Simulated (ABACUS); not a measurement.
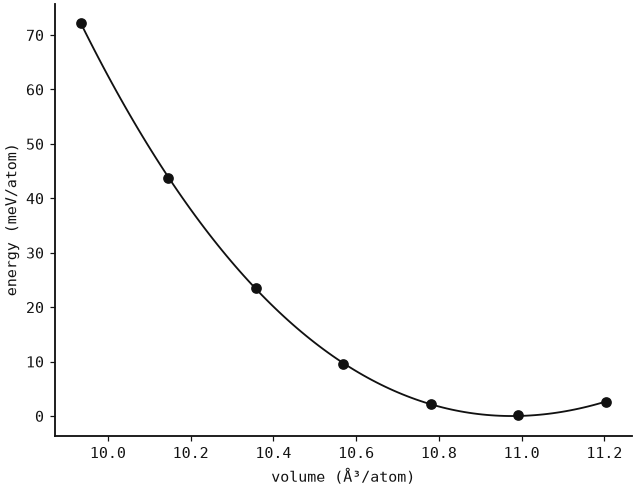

Plotted: energy against volume.

Method: DFT in plane waves or numerical atomic orbitals with pseudopotentials, collinear spins; energies at scaled volumes of the given cell, shape and fractions fixed, counted from the fit's minimum, third-order Birch-Murnaghan fit (ABACUS 3.10.1). Level: PBE, collinear spin.

For which of these solids was it computed?
A. CoH, Fm-3m (No. 225)
B. Ni, P6_3/mmc (No. 194)
C. Si₂Ni, Fm-3m (No. 225)

Answer. B, Ni: energy from 0.12 meV/atom to 72.14 meV/atom, V0 10.98 Å³/atom, B0 190 GPa. The others give: CoH, energy from 0.20 meV/atom to 24.98 meV/atom, V0 6.341 Å³/atom, B0 211 GPa; Si₂Ni, energy from 0.21 meV/atom to 49.21 meV/atom, V0 13.51 Å³/atom, B0 145 GPa.

For Ni, limits of the calculation: home made orbitals; the atomic fractions, and in a volume scan the shape, are frozen while scaling, which makes layered, chain and framework solids too stiff.

Time and hardware: 24 timed runs behind this (PBE equation of state; inputs of 2 to 3 atoms) took 8.9 s to 10 min of wall time each (median 52 s), on 4 MPI ranks of various AMD EPYC and Intel Xeon processors. The hosts were shared with other jobs, which can slow a run.
